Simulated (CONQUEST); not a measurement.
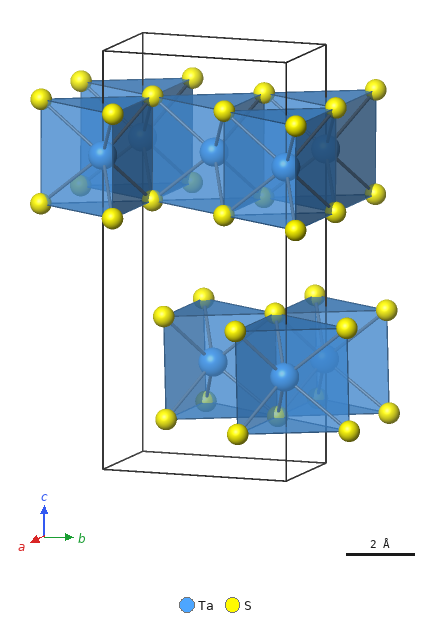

Fig. 1: The structure as given in the input (polyhedral view of the cell of the calculation, seen slightly off an axis; polyhedra are completed across the faces of the cell).

**Single-point calculation, with input and output: TaS2 (part 1 of 3)**

- system: TaS2 (P1, 12 atoms in the cell)
- method: Kohn-Sham DFT of a periodic cell, PBE, PseudoDojo NC PBE (CONQUEST 1.3)

The structure derives from a Materials Project entry. The run did not end well. It belongs to a series of runs on one base structure; here: atoms moved at random by about 0.05 A.

Input file:
```
IO.Title TaS2
IO.Coordinates coords.dat
IO.FractionalAtomicCoords T
IO.Iprint 2
IO.Iprint_init 1
General.NumberOfSpecies 2
General.PseudopotentialType hamann
AtomMove.TypeOfRun static
AtomMove.FullStress T
Grid.GridCutoff 120
DM.SolutionMethod ordern
DM.L_range 10
DM.LVariations 60
minE.LTolerance 1e-6
minE.SCTolerance 1e-5
SC.MaxIters 100
IO.AtomChargeOutput T
SC.KerkerPreCondition T
SC.KerkerFactor 0.3
SC.LinearMixingFactor 0.3
%block ChemicalSpeciesLabel
1 180.950 Ta
2 32.070 S
%endblock
```

Run on 1 thread of Intel Xeon @ 3.00GHz (Skylake/Cascade Lake), 16 GiB of memory available, shared host.

Command:
```bash
OMP_NUM_THREADS=1 Conquest
```

What the program printed:
```
Simulation cell dimensions:     6.3089 a0 x    10.9273 a0 x    23.7181 a0

      Atomic coordinates (a0)
         Atom         X         Y         Z  Species
            1    3.1272    5.3648    5.8897        1
            2    6.2816   10.8285    5.8897        1
            3    0.0469    0.0011   17.8065        1
            4    3.2014    5.4648   17.8065        1
            5    0.0413    7.2375   14.8364        2
            6    3.1957    1.7738   14.8364        2
            7    0.0558    3.7886    3.0707        2
            8    3.2102    9.2522    3.0707        2
            9    3.1507    9.0875    8.8822        2
           10    6.3051    3.6238    8.8822        2
           11    3.0831    1.7523   20.7328        2
           12    6.2375    7.2159   20.7328        2
        This calculation includes non-local pseudopotentials,
         with a maximum core radius of      7.79231071

WARNING: S range greater than L !     16.207362501903     10.000000000000

    Job title: TaS2
    Job to be run: static calculation

    Ground state search:
      Support functions represented with PAO basis
      1:1 PAO to SF mapping
      Non-spin-polarised electrons
      Solving for the K matrix using order N with LNV

    Integration grid size:     32 x   60 x  120

    Integration grid spacing:  0.197 a0 x 0.182 a0 x 0.198 a0

    Number of species:  2
    --------------------------------------------------------
    |   #  mass (au)  Charge (e)  SF Rad (a0)  NSF  Label  |
    --------------------------------------------------------
    |   1    180.950      13.000        8.104   10  Ta     |
    |   2     32.070       6.000        6.325    4  S      |
    --------------------------------------------------------
          SCF tolerance:                 0.00001000
          SCF iterations:               100
          O(N) tolerance:                0.00000100
          O(N) iterations:               60

          Density Matrix range  = 10.0000 a0

    The functional used will be GGA PBE96

           radial cut-off to be used is taken to be max PAO cut-off radius for this species:    7.792311

           greatest ang. mom. for making density from PAOs:  2

           radial cut-off to be used is taken to be max PAO cut-off radius for this species:    6.083497

           greatest ang. mom. for making density from PAOs:  1
    Minimum blocs/proc is     3600. Maximum blocs/proc is     3600
    set_atom_dens: In set_atomic_density, electrons :     100.000000000000
    InvS: starting loop
    InvS: Iter:   1   omega:      0.97266 deltaomega:      0.97266 R:      0.11623
    InvS: Iter:   2   omega:      0.94696 deltaomega:     -0.02570 R:      0.11468
    InvS: Iter:   3   omega:      0.89983 deltaomega:     -0.04713 R:      0.11179
    InvS: Iter:   4   omega:      0.81918 deltaomega:     -0.08065 R:      0.10667
    InvS: Iter:   5   omega:      0.69515 deltaomega:     -0.12403 R:      0.09826
    InvS: Iter:   6   omega:      0.53078 deltaomega:     -0.16437 R:      0.08586
    InvS: Iter:   7   omega:      0.35152 deltaomega:     -0.17926 R:      0.06987
    InvS: Iter:   8   omega:      0.19924 deltaomega:     -0.15227 R:      0.05260
    InvS: Iter:   9   omega:      0.10185 deltaomega:     -0.09739 R:      0.03761
    InvS: Iter:  10   omega:      0.05106 deltaomega:     -0.05079 R:      0.02663
    InvS: Iter:  11   omega:      0.02729 deltaomega:     -0.02378 R:      0.01947
    InvS: Iter:  12   omega:      0.01330 deltaomega:     -0.01399 R:      0.01359
    InvS: Iter:  13   omega:      0.00456 deltaomega:     -0.00874 R:      0.00796
    InvS: Iter:  14   omega:      0.00226 deltaomega:     -0.00229 R:      0.00561
    InvS: Iter:  15   omega:      0.00295 deltaomega:      0.00068 R:      0.00640
    InvS: truncation error reached after  15 iterations

    Screened ion int: energy:    -245.594426526566 Ha

    new_SC_potl: Starting.  Tolerance:  0.10000E-04

    PulayMixSC: Starting Pulay mixing, A_up =  0.300 A_dn =  0.300
    PulayMixSC: Spin non-polarised calculation.
    PulayMixSC: with Kerker preconditioning, q0 =  0.300

    FindDM: tol:    0.0000010000  number of L iterations:    60
    InitMcW: electrons:      100.00 orbitals:      144.00
    InitMcW: SX is           71.693087
    InitMcW: SX/no is         0.995737
    InitMcW: mubar, lambda for spin = 1 are:        -0.529650        3.717953
    McWMin: iteration   1 energy for spin 1      -31.713764 Ha mid-point:         0.702364
    McWMin: iteration   2 energy for spin 1      -32.418070 Ha mid-point:         0.668916
    McWMin: iteration   3 energy for spin 1      -33.231900 Ha mid-point:         0.673571
    McWMin: iteration   4 energy for spin 1      -34.133218 Ha mid-point:         0.671411
    McWMin: iteration   5 energy for spin 1      -35.020160 Ha mid-point:         0.653814
    McWMin: iteration   6 energy for spin 1      -35.843722 Ha mid-point:         0.649864
    McWMin: iteration   7 energy for spin 1      -36.514669 Ha mid-point:         0.648890
    McWMin: iteration   8 energy for spin 1      -37.025886 Ha mid-point:         0.651166
    McWMin: iteration   9 energy for spin 1      -37.428736 Ha mid-point:         0.646175
    McWMin: iteration  10 energy for spin 1      -37.769552 Ha mid-point:         0.637458
    McWMin: iteration  11 energy for spin 1      -38.075780 Ha mid-point:         0.627480
    McWMin: iteration  12 energy for spin 1      -38.357434 Ha mid-point:         0.611735
    McWMin: iteration  13 energy for spin 1      -38.620320 Ha mid-point:         0.584438
    McWMin: iteration  14 energy for spin 1      -38.853006 Ha mid-point:         0.536434
    McWMin: iteration  15 energy for spin 1      -38.998149 Ha mid-point:         0.464218
    McWMin: iteration  16 energy for spin 1      -39.070007 Ha mid-point:         0.406977
    McWMin: iteration  17 energy for spin 1      -39.125010 Ha mid-point:         0.395611
    McWMin: iteration  18 energy for spin 1      -39.174290 Ha mid-point:         0.398650
    McWMin: iteration  19 energy for spin 1      -39.216637 Ha mid-point:         0.402124
    McWMin: iteration  20 energy for spin 1      -39.249576 Ha mid-point:         0.402985
    McWMin: iteration  21 energy for spin 1      -39.272828 Ha mid-point:         0.402998
    McWMin: iteration  22 energy for spin 1      -39.287612 Ha mid-point:         0.404467
    McWMin: iteration  23 energy for spin 1      -39.295490 Ha mid-point:         0.407616
    McWMin: iteration  24 energy for spin 1      -39.298176 Ha mid-point:         0.411219
    McWMin: rounding error found, spin:   1        0.411219      -39.298176        0.414186      -39.297307
    McWMin: after  25 iterations, energy is       -78.594615 Ha

    earlyDM: starting
    earlyDM: iteration:   1 Energy:       -78.630538 Ha Residual:     0.596721E+00
    earlyDM: dE        -0.060806 Ha linearity:         0.010049
    earlyDM: iteration:   2 Energy:       -78.691401 Ha Residual:     0.574574E+00
    earlyDM: transition to lateDM after   2 iterations
    lateDM:  iteration:   1 Energy:       -78.691401 Ha Residual:     0.442205E+00
    lateDM: R2 is     0.650593E+00
    lateDM: Residual before electron gradient correction:     0.448740E+00
    lateDM: New residual:     0.298449E+00
    lateDM:  iteration:   2 Energy:       -79.449842 Ha Residual:     0.298449E+00
    lateDM: R2 is     0.495758E+00
    lateDM: Residual before electron gradient correction:     0.320562E+00
    lateDM: New residual:     0.209229E+00
    lateDM:  iteration:   3 Energy:       -79.847964 Ha Residual:     0.209229E+00
    lateDM: R2 is     0.428014E+00
    lateDM: Residual before electron gradient correction:     0.270329E+00
    lateDM: New residual:     0.164969E+00
    lateDM:  iteration:   4 Energy:       -80.310082 Ha Residual:     0.164969E+00
    lateDM: R2 is     0.391454E+00
    lateDM: Residual before electron gradient correction:     0.246023E+00
    lateDM: New residual:     0.144300E+00
    lateDM:  iteration:   5 Energy:       -80.668472 Ha Residual:     0.144300E+00
    lateDM: R2 is     0.370196E+00
    lateDM: Residual before electron gradient correction:     0.230553E+00
    lateDM: New residual:     0.130477E+00
    lateDM:  iteration:   6 Energy:       -80.954338 Ha Residual:     0.130477E+00
    lateDM: R2 is     0.353796E+00
    lateDM: Residual before electron gradient correction:     0.219506E+00
    lateDM: New residual:     0.121273E+00
    lateDM:  iteration:   7 Energy:       -81.225397 Ha Residual:     0.121273E+00
    lateDM: R2 is     0.339126E+00
    lateDM: Residual before electron gradient correction:     0.204006E+00
    lateDM: New residual:     0.112574E+00
    lateDM:  iteration:   8 Energy:       -81.486423 Ha Residual:     0.112574E+00
    lateDM: R2 is     0.326318E+00
    lateDM: Residual before electron gradient correction:     0.191335E+00
    lateDM: New residual:     0.103261E+00
    lateDM:  iteration:   9 Energy:       -81.715376 Ha Residual:     0.103261E+00
    lateDM: R2 is     0.312864E+00
    lateDM: Residual before electron gradient correction:     0.181865E+00
    lateDM: New residual:     0.959596E-01
    lateDM:  iteration:  10 Energy:       -81.931031 Ha Residual:     0.959596E-01
    lateDM: R2 is     0.299269E+00
    lateDM: Residual before electron gradient correction:     0.168507E+00
    lateDM: New residual:     0.872681E-01
[... 40 further cycles ...]
    lateDM:  iteration:  51 Energy:       -83.341742 Ha Residual:     0.244336E-04
    lateDM: R2 is     0.493874E-02
    lateDM: Residual before electron gradient correction:     0.466681E-01
    lateDM: New residual:     0.225052E-04
    lateDM:  iteration:  52 Energy:       -83.341818 Ha Residual:     0.225052E-04
    lateDM: R2 is     0.507318E-02
    lateDM: Residual before electron gradient correction:     0.466692E-01
    lateDM: New residual:     0.224531E-04
    lateDM:  iteration:  53 Energy:       -83.341816 Ha Residual:     0.224531E-04
    lateDM: R2 is     0.473414E-02
    lateDM: Residual before electron gradient correction:     0.466349E-01
    lateDM: New residual:     0.200833E-04
    lateDM:  iteration:  54 Energy:       -83.341881 Ha Residual:     0.200833E-04
    lateDM: R2 is     0.437775E-02
    lateDM: Residual before electron gradient correction:     0.466731E-01
    lateDM: New residual:     0.170596E-04
    lateDM:  iteration:  55 Energy:       -83.341982 Ha Residual:     0.170596E-04
    lateDM: R2 is     0.407461E-02
    lateDM: Residual before electron gradient correction:     0.466667E-01
    lateDM: New residual:     0.149551E-04
    lateDM:  iteration:  56 Energy:       -83.342057 Ha Residual:     0.149551E-04
    lateDM: R2 is     0.392593E-02
    lateDM: Residual before electron gradient correction:     0.466743E-01
    lateDM: New residual:     0.144876E-04
    lateDM:  iteration:  57 Energy:       -83.342075 Ha Residual:     0.144876E-04
    lateDM: R2 is     0.407634E-02
    lateDM: Residual before electron gradient correction:     0.466898E-01
    lateDM: New residual:     0.139945E-04
    lateDM:  iteration:  58 Energy:       -83.342095 Ha Residual:     0.139945E-04
    lateDM: R2 is     0.375917E-02
    lateDM: Residual before electron gradient correction:     0.466537E-01
    lateDM: New residual:     0.122543E-04
    lateDM:  iteration:  59 Energy:       -83.342167 Ha Residual:     0.122543E-04
    lateDM: R2 is     0.354441E-02
    lateDM: Residual before electron gradient correction:     0.466752E-01
    lateDM: New residual:     0.108432E-04
    lateDM:  iteration:  60 Energy:       -83.342227 Ha Residual:     0.108432E-04
    lateDM: R2 is     0.331508E-02
    lateDM: Residual before electron gradient correction:     0.466777E-01
    lateDM: New residual:     0.103618E-04

    earlyDM: starting
    earlyDM: iteration:   1 Energy:       -83.342253 Ha Residual:     0.466777E-01
    earlyDM: dE        -0.000004 Ha linearity:         0.015326
    earlyDM: iteration:   2 Energy:       -83.342255 Ha Residual:     0.466783E-01
    earlyDM: transition to lateDM after   2 iterations
    lateDM:  iteration:   1 Energy:       -83.342255 Ha Residual:     0.969944E-05
    lateDM: R2 is     0.301770E-02
    lateDM: Residual before electron gradient correction:     0.466746E-01
    lateDM: New residual:     0.869663E-05
    lateDM:  iteration:   2 Energy:       -83.342265 Ha Residual:     0.869663E-05
    lateDM: R2 is     0.287145E-02
    lateDM: Residual before electron gradient correction:     0.466902E-01
    lateDM: New residual:     0.778642E-05
    lateDM:  iteration:   3 Energy:       -83.342296 Ha Residual:     0.778642E-05
    lateDM: R2 is     0.281728E-02
    lateDM: Residual before electron gradient correction:     0.466679E-01
    lateDM: New residual:     0.677730E-05
    lateDM:  iteration:   4 Energy:       -83.342334 Ha Residual:     0.677730E-05
    lateDM: R2 is     0.251935E-02
    lateDM: Residual before electron gradient correction:     0.466755E-01
    lateDM: New residual:     0.544325E-05
    lateDM:  iteration:   5 Energy:       -83.342388 Ha Residual:     0.544325E-05
    lateDM: R2 is     0.222394E-02
    lateDM: Residual before electron gradient correction:     0.466830E-01
    lateDM: New residual:     0.463983E-05
    lateDM:  iteration:   6 Energy:       -83.342424 Ha Residual:     0.463983E-05
    lateDM: R2 is     0.207376E-02
    lateDM: Residual before electron gradient correction:     0.466782E-01
    lateDM: New residual:     0.386825E-05
    lateDM:  iteration:   7 Energy:       -83.342460 Ha Residual:     0.386825E-05
    lateDM: R2 is     0.189870E-02
    lateDM: Residual before electron gradient correction:     0.466842E-01
    lateDM: New residual:     0.321417E-05
    lateDM:  iteration:   8 Energy:       -83.342491 Ha Residual:     0.321417E-05
    lateDM: R2 is     0.178316E-02
    lateDM: Residual before electron gradient correction:     0.466655E-01
    lateDM: New residual:     0.269874E-05
    lateDM:  iteration:   9 Energy:       -83.342515 Ha Residual:     0.269874E-05
    lateDM: R2 is     0.160268E-02
    lateDM: Residual before electron gradient correction:     0.466571E-01
    lateDM: New residual:     0.211602E-05
    lateDM:  iteration:  10 Energy:       -83.342540 Ha Residual:     0.211602E-05
    lateDM: R2 is     0.138631E-02
    lateDM: Residual before electron gradient correction:     0.466385E-01
    lateDM: New residual:     0.171573E-05
    lateDM:  iteration:  11 Energy:       -83.342556 Ha Residual:     0.171573E-05
    lateDM: R2 is     0.125844E-02
    lateDM: Residual before electron gradient correction:     0.466297E-01
    lateDM: New residual:     0.136996E-05
    lateDM:  iteration:  12 Energy:       -83.342570 Ha Residual:     0.136996E-05
    lateDM: R2 is     0.111459E-02
    lateDM: Residual before electron gradient correction:     0.466082E-01
    lateDM: New residual:     0.105672E-05
    lateDM:  iteration:  13 Energy:       -83.342582 Ha Residual:     0.105672E-05
    lateDM: R2 is     0.991820E-03
    lateDM: Residual before electron gradient correction:     0.466000E-01
    lateDM: New residual:     0.822301E-06

    lateDM: reached residual of     0.822301E-06 after  13 iterations

          Harris-Foulkes Energy            :      -348.456922444536644 Ha
          (TS=0 as O(N) or entropic contribution is negligible)
          DFT Total Energy                 :      -347.553473045451994 Ha
          Total number of electrons        :        99.999999999999972
    PulayMixSC: Pulay iteration     1 residual:              0.23760E-02

    FindDM: tol:    0.0000010000  number of L iterations:    60
```

Hardware: the CONQUEST run behind this (2 SCF iterations) was stopped at its time limit on one thread of Intel Xeon Platinum 8124M (Skylake/Cascade Lake). The machine was shared with other jobs.
